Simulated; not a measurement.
A periodic structure is given below.

```cif
data_structure
_symmetry_space_group_name_H-M 'P 1'
_symmetry_Int_Tables_number 1
_cell_length_a 3.1832
_cell_length_b 3.1832
_cell_length_c 23.6688
_cell_angle_alpha 90.000
_cell_angle_beta 90.000
_cell_angle_gamma 120.000
_cell_volume 207.70
loop_
_atom_site_label
_atom_site_type_symbol
_atom_site_fract_x
_atom_site_fract_y
_atom_site_fract_z
_atom_site_occupancy
W1 W 0.33333 0.66667 0.62378 1
W2 W 0.66667 0.33333 0.37622 1
S1 S 0.33333 0.66667 0.31074 1
S2 S 0.66667 0.33333 0.55834 1
S3 S 0.33333 0.66667 0.44166 1
S4 S 0.66667 0.33333 0.68926 1
```

What crystal do these data define?

Answer. This is WS2. With Z = 2, the cell contains 2 W, 4 S. Around each W lie six S in a trigonal prismatic arrangement at 2.40 Å. Around each S lie three W in a trigonal pyramidal arrangement at 2.40 Å. Some metal-metal contacts may not be counted. The contacts within bonding distance build WS2 layers parallel to (001).

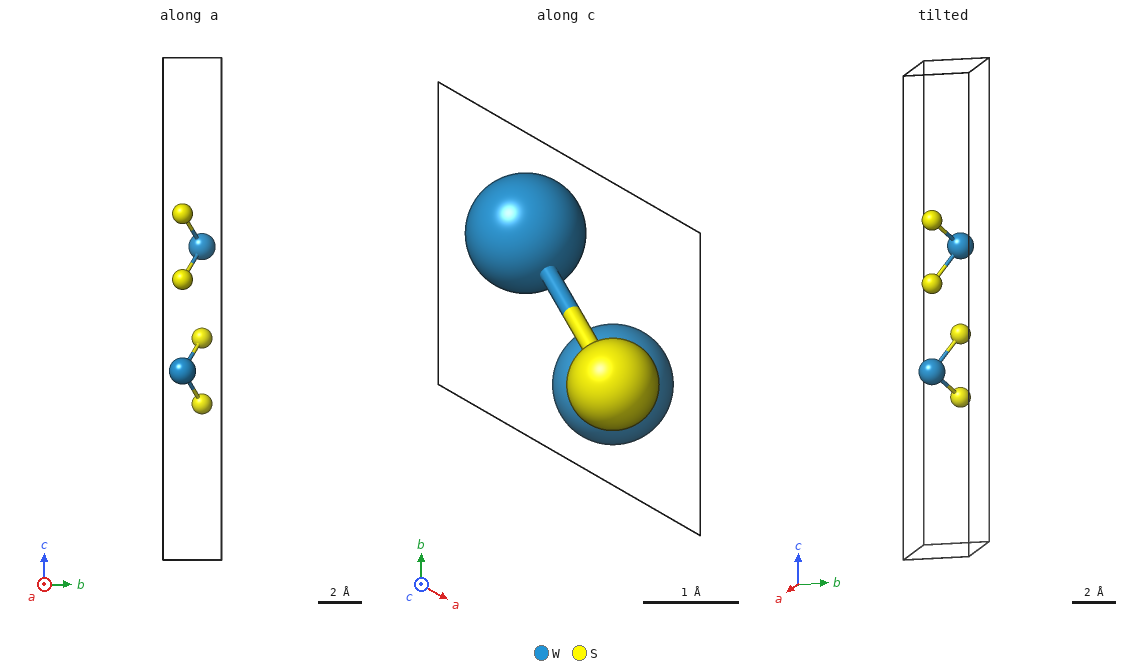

Crystal structure, ball-and-stick style, seen along the a axis, along the c axis and slightly off an axis. Atoms at the boundary of the simulation cell (the box) are drawn once for each face, edge or corner they touch. Colours: tungsten blue, sulfur yellow.

Starting structure: a structure listed in the Materials Project. The atoms were relaxed in a fixed cell with DFT PBEsol+D3(BJ), scalar-relativistic, plane waves, PAW.

Run time: the PBEsol+D3(BJ) relaxation behind this (6 atoms in its input) took 38 s of wall time on one thread of Intel Xeon 6975P-C (Granite Rapids), with a peak memory of 0.61 GiB. Launch command: `dft run input.yaml --threads 1 --pin off --max-ram 2560MiB --backend cpu --events-out ev --progress --plain --runs-dir out`. The host was shared, and the program was a development build.
